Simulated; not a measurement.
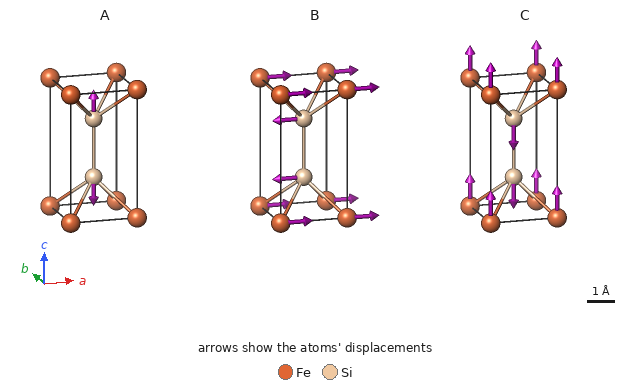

Modes of crystalline FeSi2 relaxed at 3 GPa, space group P4/mmm (No. 123), at the zone centre (one member of each degenerate set). The purple arrows give the relative displacements of the atoms. A ball-and-stick model of the cell of the calculation, seen slightly off an axis.

All numbers below come from DFT LDA, scalar-relativistic, plane waves, PAW.

The frequencies depend somewhat on the k-mesh and the smearing.

Q: Give the symmetry species and the selection rules of each.

A: A is A₁g, Raman-active by symmetry (572 cm⁻¹). B is E_u, infrared-active by symmetry (304 cm⁻¹). C is A₂u, infrared-active by symmetry (376 cm⁻¹). The crystal has a centre of inversion, so no mode is both. In a metal the free carriers screen the infrared response.

Limits of the set-up: an element that often carries a moment was run without spin polarisation.

The LDA phonon run behind this took 1.8 min of wall time on one thread of Arm Neoverse V1, with a peak memory of 1 GiB. The host was shared, and the program was a development build.
